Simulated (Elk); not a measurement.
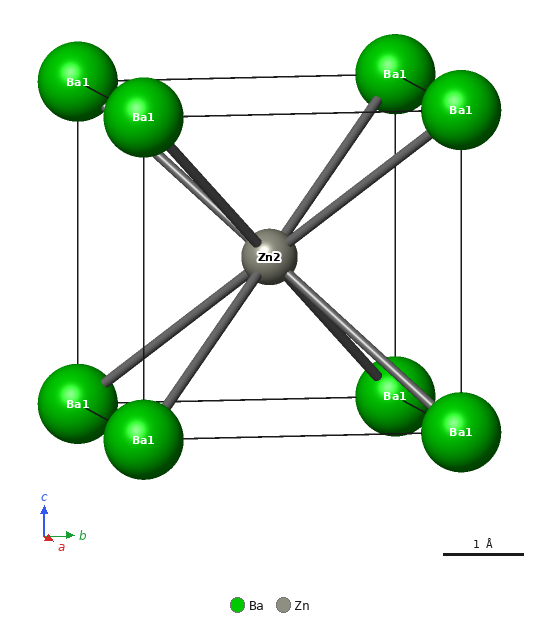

Figure 1. The structure (ball-and-stick view of the cell of the calculation, seen slightly off an axis; atoms are numbered from 1 in the order of the input).

BaZn: single-point calculation

The run: single-point calculation of BaZn (2 atoms in the cell). Method and program: DFT, PBEsol, all-electron APW+lo, Dirac cores, scalar-relativistic bands; ground state, no spin polarisation (Elk 11.2.3 (patched build)).

The structure derives from a Materials Project entry.

Standard output:
```
┌─────────────────────────────────┐
│ Elk code version 11.2.3 started │
└─────────────────────────────────┘

Info(readinput): the functional depends on the density's gradient
 twice the muffin-tin radial points are taken where nrmtscf is not given

┌──────────────────┐
│ Current task : 0 │
└──────────────────┘

┌──────────────────┐
│ Elk code stopped │
└──────────────────┘
```

INFO.OUT (set-up, first and last loops):
```
┌─────────────────────────┐
│ Elk code version 11.2.3 │
└─────────────────────────┘

All units are atomic (Hartree, Bohr, etc.)

┌─────────────────────────────────────────────────┐
│ Ground-state run starting from atomic densities │
└─────────────────────────────────────────────────┘

Lattice vectors :
   7.707273208       0.000000000       0.000000000
   0.000000000       7.707273208       0.000000000
   0.000000000       0.000000000       7.707273208

Reciprocal lattice vectors :
  0.8152280498       0.000000000       0.000000000
   0.000000000      0.8152280498       0.000000000
   0.000000000       0.000000000      0.8152280498

Unit cell volume      :    457.8279079
Brillouin zone volume :   0.5417979314

Muffin-tin inner radius fraction :   0.1000000000E-01

Nuclei treated as point charges

Species : 1 (Ba)
 parameters loaded from : Ba.in
 name : barium
 nuclear charge    :   -56.00000000
 electronic charge :    56.00000000
 atomic mass :    250331.8071
 muffin-tin radius :    2.800000000
 number of radial points in muffin-tin :   1049
 inner part over the whole radius :   0.9883715327E-02
 number on inner part of muffin-tin    :    757
 approximate nuclear radius :   0.9171481901E-04
 number of mesh points to nuclear radius :    396
 atomic positions (lattice), magnetic fields (Cartesian) :
  1 :   0.00000000  0.00000000  0.00000000    0.00000000  0.00000000  0.00000000

Species : 2 (Zn)
 parameters loaded from : Zn.in
 name : zinc
 nuclear charge    :   -30.00000000
 electronic charge :    30.00000000
 atomic mass :    119233.3130
 muffin-tin radius :    2.400000000
 number of radial points in muffin-tin :    749
 inner part over the whole radius :   0.9558512329E-02
 number on inner part of muffin-tin    :    533
 approximate nuclear radius :   0.7484757725E-04
 number of mesh points to nuclear radius :    267
 atomic positions (lattice), magnetic fields (Cartesian) :
  1 :   0.50000000  0.50000000  0.50000000    0.00000000  0.00000000  0.00000000

Total number of atoms per unit cell :    2
Total muffin-tin volume :    149.8581584
 ratio of muffin-tin to unit cell volume :   0.3273242102

Spin treatment :
 spin-unpolarised

Number of Bravais lattice symmetries :   48
Number of crystal symmetries         :   48
Crystal has inversion symmetry
Real symmetric eigensolver will be used

k-point grid :      8     8     8
k-point offset :    0.000000000       0.000000000       0.000000000
k-point set is reduced with full crystal symmetry group
Total number of k-points :       35

Muffin-tin radius times maximum |G+k| :    7.500000000
 using average radius
Maximum |G+k| for APW functions       :    2.884615385
Maximum (1/2)|G+k|²                   :    4.160502959
Maximum |G| for potential and density :    14.00000000
Constant for pseudocharge density :   10
 order of it for each species :   17  17
 order of it for pair densities of each species (exact exchange by exxq0 0: 18) :   13   9
Radial integration step length :    4

G-vector grid sizes :     35    35    35
Number of G-vectors :    21247

Maximum angular momentum used for
 APW functions            :    9
 outer part of muffin-tin :    7
 inner part of muffin-tin :    2

Total nuclear charge    :   -86.00000000
Total core charge       :    48.00000000
Total valence charge    :    38.00000000
Total excess charge     :    0.000000000
Total electronic charge :    86.00000000

Effective Wigner radius, rₛ :    1.083191061

Number of empty states         :     10
Total number of valence states :     30
Total number of core states    :     48

Third-order local-orbitals added for an l without core states : T
Total number of local-orbitals :     54

Exchange-correlation functional :     22     0     0
 PBEsol, Phys. Rev. Lett. 100, 136406 (2008)
 gradient requirement :    1
 generalised gradient approximation (GGA)

Smearing type :    3
 Fermi-Dirac
Smearing width :   0.2000000000E-02
Effective electronic temperature (K) :    631.5500496

Mixing type :    3
 Broyden mixing, J. Phys. A: Math. Gen. 17, L317 (1984)

Kohn-Sham potential initialised from atomic data

┌──────────────────────────────┐
│ Self-consistent loop started │
└──────────────────────────────┘

┌─────────────────┐
│ Loop number : 1 │
└─────────────────┘

Energies :
 Fermi                       :     0.10067511044550
 sum of occupied eigenvalues :     -6045.5228147902
 electron kinetic            :      10508.146600110
 core electron kinetic       :      10032.635518422
 Coulomb                     :     -20174.296386190
 Coulomb potential           :     -16204.078531135
 nuclear-nuclear             :     -917.69404720207
 electron-nuclear            :     -22324.100177289
 Hartree                     :      3067.4978383013
 Madelung                    :     -12072.257120622
 xc potential                :     -349.59088376511
 exchange                    :     -259.99383489705
 correlation                 :     -5.0842693903709
 electron entropic           :    -0.69357311809179E-03
 total energy                :     -9931.2285839402

Charges :
 core                        :    48.00000000
 valence                     :    38.00000000
 interstitial                :    3.632485706
 muffin-tins (core leakage)
  species : 1 (Ba)
   atom 1                    :    53.71039423     (  0.4626752272E-05)
  species : 2 (Zn)
   atom 1                    :    28.65712006     (  0.8495023221E-04)
 total in muffin-tins        :    82.36751429
 total calculated charge     :    85.99991701
 total charge                :    86.00000000
 error                       :   0.8299462031E-04

[... loops left out ...]

┌──────────────────┐
│ Loop number : 15 │
└──────────────────┘

Energies :
 Fermi                       :     0.19366590622607
 sum of occupied eigenvalues :     -6039.5925666581
 electron kinetic            :      10511.400255621
 core electron kinetic       :      10032.819902115
 Coulomb                     :     -20176.972160216
 Coulomb potential           :     -16202.297638952
 nuclear-nuclear             :     -917.69404720207
 electron-nuclear            :     -22331.141854806
 Hartree                     :      3071.8637417921
 Madelung                    :     -12075.823340740
 xc potential                :     -348.69518332668
 exchange                    :     -260.22941599740
 correlation                 :     -5.0868651608615
 electron entropic           :    -0.67595647361925E-03
 total energy                :     -9930.8888617101

Charges :
 core                        :    48.00000000
 valence                     :    38.00000000
 interstitial                :    3.518558994
 muffin-tins (core leakage)
  species : 1 (Ba)
   atom 1                    :    53.69360455     (  0.4527916907E-05)
  species : 2 (Zn)
   atom 1                    :    28.78783646     (  0.8064858790E-04)
 total in muffin-tins        :    82.48144101
 total calculated charge     :    85.99989716
 total charge                :    86.00000000
 error                       :   0.1028432990E-03

┌──────────────────────────────┐
│ Self-consistent loop stopped │
└──────────────────────────────┘

Wrote STATE.OUT
```

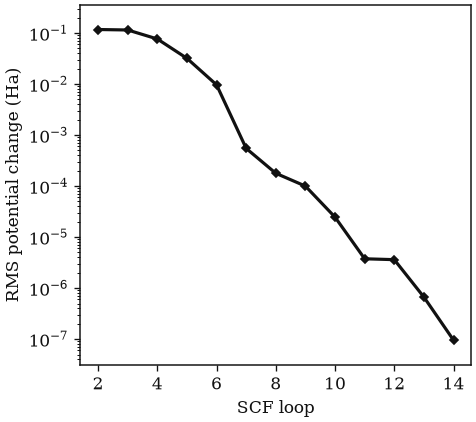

Figure 2. Convergence of the self-consistent field: RMS potential change against the SCF loop. The residual falls at every step.

This output came from the following input.

Input (elk.in):
```
tasks
  0

xctype
  22

rgkmax
  7.5

gmaxvr
  14.0

lmaxapw
  9

lmaxo
  7

lmaxi
  2

nrmtscf
  1.5

lradstp
  4

nempty
  5

epspot
  1e-06

epsengy
  0.0001

maxscl
  150

swidth
  0.002

sppath
  './'

avec
  7.70727320823 0.00000000000 0.00000000000
  0.00000000000 7.70727320823 0.00000000000
  0.00000000000 0.00000000000 7.70727320823

atoms
  2
  'Ba.in'
  1
  0.000000000000 0.000000000000 0.000000000000   0.000 0.000 0.000
  'Zn.in'
  1
  0.500000000000 0.500000000000 0.500000000000   0.000 0.000 0.000

ngridk
  8 8 8
```

Command:
```bash
OMP_NUM_THREADS=1 elk
```

Summary:

| quantity | value |
| --- | --- |
| outcome | converged |
| space group (tolerance 0.01 Å) | Pm-3m (221) |
| total energy | −9930.888862 hartree |
| Fermi energy | 0.193666 hartree |
| hardware | 1 thread of Intel Xeon (Granite Rapids), 64 GiB of memory available, shared host |
| wall time | 10 s |
| peak memory | 0.09 GiB |
